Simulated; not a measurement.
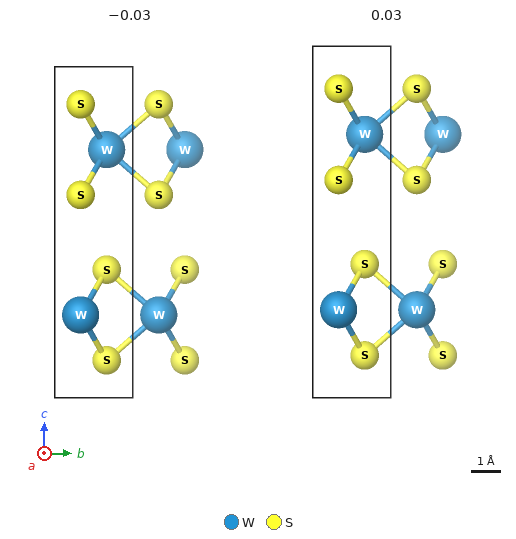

Solid WS2 (set up in P-3m1), under strain along c alone (the other axes held, atoms relaxed), with energies (extrapolated to zero smearing) counted from the relaxed crystal, which is the row at zero. The picture shows the first and the last member. A ball-and-stick model of the cell of the calculation, repeated 1 × 2 × 1 with one cell outlined, seen along the a axis.

Computed with an electronic-structure code: DFT PBEsol+D3(BJ), scalar-relativistic, plane waves, PAW. Set-up: plane-wave cutoff 420 eV; k-point mesh 12 × 12 × 4; occupations gaussian; smearing width 0.02 eV; no spin polarisation; atoms relaxed in a fixed cell; force threshold 0.008 eV/Å.

```csv
strain,energy (meV/atom),a (Å),c (Å),band gap (eV)
−0.03,5.43,3.115,11.423,0.46
−0.02,?,?,?,?
−0.01,0.51,3.115,11.659,0.58
0.0,0.00,3.115,11.777,0.65
0.01,0.52,3.115,11.894,0.71
0.02,1.89,3.115,12.012,0.77
0.03,3.95,3.115,12.130,0.83
```

### One row is withheld. What does the calculation give there?

A parabola through three neighbouring rows (−0.03, −0.01, 0.0) gives, with Lagrange weights, (0.3333)(5.43) + (1.0000)(0.51) + (−0.3333)(0.00) = 2.32 meV/atom. The calculation gives 2.24 meV/atom (a = 3.115 Å, c = 11.541 Å). The estimate is 0.08 meV/atom too high. For the gap a parabola through the rows −0.03, −0.01, 0.0 gives 0.52 eV, and the calculation 0.52 eV (semilocal gaps, lower than measured ones as a rule). From the first member to the last: S–W 2.384 → 2.392 Å.

The whole series:

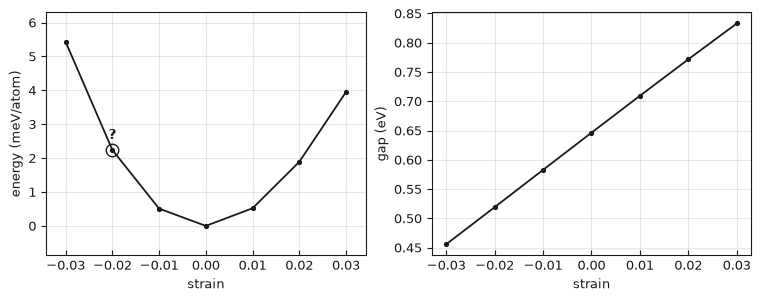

Wall-clock times with 6 atoms in the input, where recorded: PBEsol+D3(BJ) single point, 12 s; PBEsol+D3(BJ) relaxation (6 runs), 42 to 55 s each. They ran on one thread of Arm Neoverse V1. Launch command: `dft run input.yaml --threads 1 --pin off --max-ram 2560MiB --backend cpu --events-out ev --progress --plain --runs-dir out`. Each time covers all that its run computed. The hosts were shared, so the times are rough. The program was a development build.
